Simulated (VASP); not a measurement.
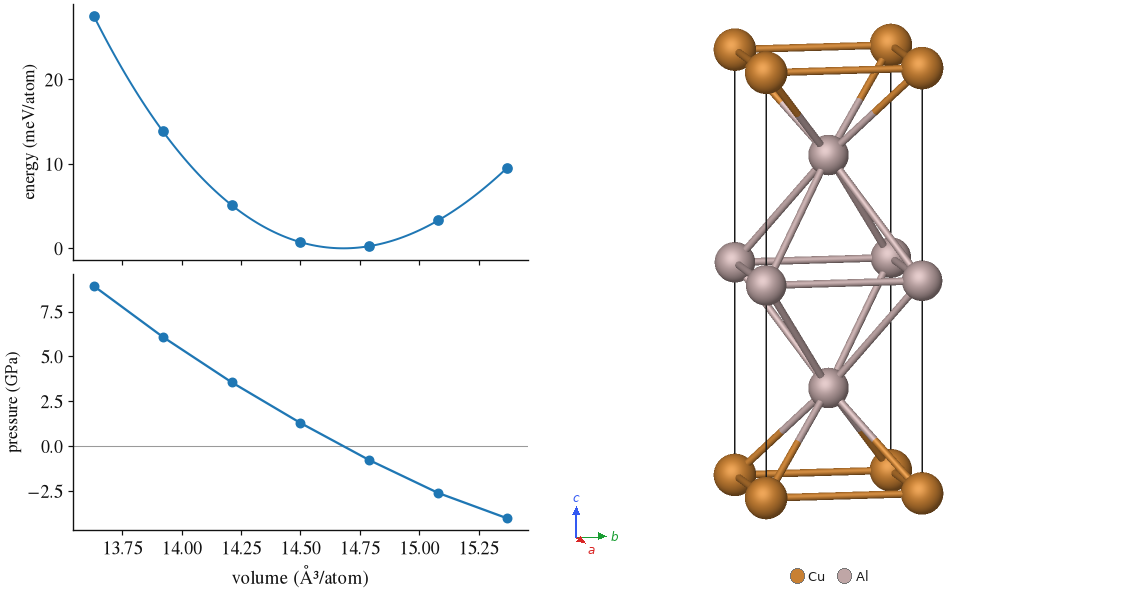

The plot gives the computed energy and pressure against volume for Al₃Cu, space group P4/mmm (No. 123). The conventional cell is drawn beside the plot.

The given structure:
```xyz
4
Lattice="2.7784 0.0000 0.0000 0.0000 2.7784 0.0000 0.0000 0.0000 7.5134" Properties=species:S:1:pos:R:3 pbc="T T T"
Cu    0.0000    0.0000    0.0000
Al    1.3892    1.3892    5.8145
Al    1.3892    1.3892    1.6989
Al    0.0000    0.0000    3.7567
```

Calculation (VASP 6.6.1): plane-wave DFT, no spin polarisation; energies at scaled volumes of the given cell, shape and fractions fixed, counted from the fit's minimum, third-order Birch-Murnaghan fit. Level: PBEsol.

```
       setting                                 value
        k mesh                               10×10×4
   occupations                           Fermi–Dirac
smearing width                               0.05 eV
    potentials  VASP PAW PBE potentials, recommended
   wave cutoff                                520 eV
```

Question: Give the fitted equation-of-state parameters.

Answer: A third-order Birch–Murnaghan fit gives V0 = 14.68 Å³/atom, B0 = 102 GPa and B′ = 4.4.

Question: How does the pressure vary with volume?

Answer: It falls from 8.92 GPa at volume 13.63 Å³/atom to −4.02 GPa at 15.37 Å³/atom, and changes sign near 14.68 Å³/atom.

Limits of the calculation: the atomic fractions, and in a volume scan the shape, are frozen while scaling, which makes layered, chain and framework solids too stiff.

Wall time of the runs with 4 atoms in the input: PBEsol single point, 38 s; PBEsol equation of state (7 runs), 36 s to 4.5 min each. They ran on one MPI rank of Intel Xeon Platinum 8488C (Sapphire Rapids). Launch command: `mpirun -np 1 vasp_std > vasp.out`. This isn't a like-for-like benchmark. The hosts were shared with other jobs.
